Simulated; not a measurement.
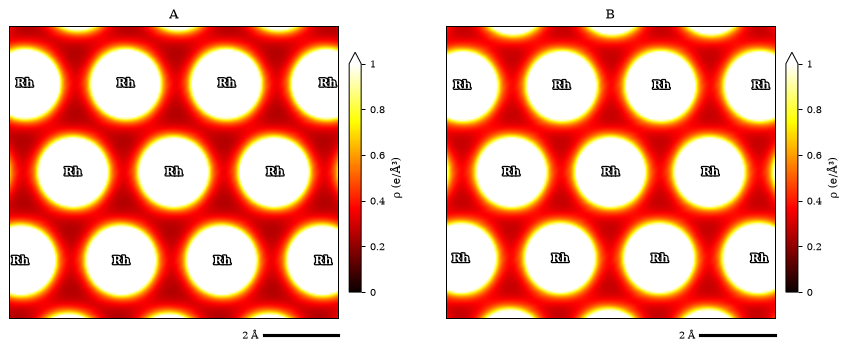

Rh. The valence pseudo-density of two cells that differ in size and shape, on the (100) plane of each (indices in the axes of the calculation cell), at one length scale and on one colour scale: A has 14.4 Å³ an atom and B 13.5.

Space group I4/mmm; computed without spin polarisation.

Theory: DFT r2SCAN, scalar-relativistic, plane waves, PAW.

In a PAW calculation such maps are meaningful between the atoms, not at the nuclei.

Question: What changes from the larger cell to the smaller?

Answer: From the larger cell to the smaller, the shortest Rh–Rh contact goes from 2.71 to 2.67 Å, and the density at its midpoint from 0.35 to 0.38 e/Å³; the pressure goes from −11 to 3.8 GPa.

Of two timed runs behind this (r2SCAN single point), the shorter took 18 s of wall time and the longer 20 s, on one thread of Intel Xeon at 2.7 GHz. The hosts were shared, so the times are rough. The program was a development build.
